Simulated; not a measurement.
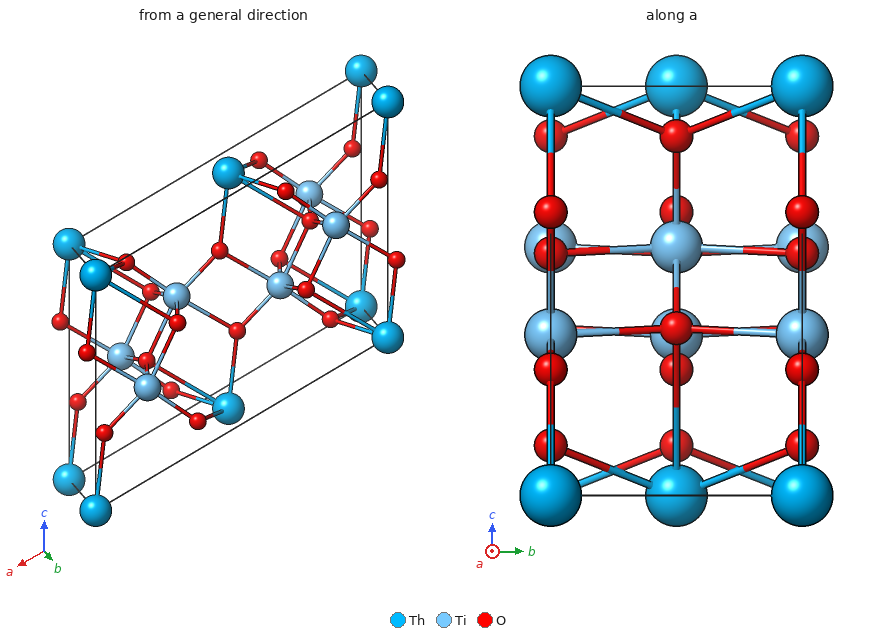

A ball-and-stick rendering, viewed from a general direction and along the a axis. The frame is the conventional unit cell; atoms at its boundary are shown with their periodic copies.

Bonding distances used: O–Th up to 3.02 Å, O–Ti up to 2.40 Å (cut-off distances).

> Formula?

ThTi$_{2}$O$_{6}$. The cell holds 2 Th, 4 Ti, 12 O, counting shared atoms by their share.

> To which lattice type does it belong?

Base-centred monoclinic.

> Which space group does it belong to?

C2/m (No. 12), with Th on 2a, Ti on 4i, O on 4i, O on 4i and O on 4i.

It goes back to a structure as deposited in the Crystallography Open Database. It was relaxed with DFT PBE, scalar-relativistic, plane waves, PAW under a constraint or pressure on the cell, so some stress remains.

At this level of theory the cell isn't at rest (stretched, at -9 GPa), so its distances can differ from those at equilibrium, the more so the softer the solid.

Time and hardware: the PBE fixed-volume relaxation behind this (9 atoms in its input) took 17 s (wall time) on 8 threads (processor not recorded). The command was `dft run input.yaml --threads 8 --pin off --max-ram 12288MiB --backend cpu --events-out ev --progress --plain --runs-dir out`. The program was a development build.
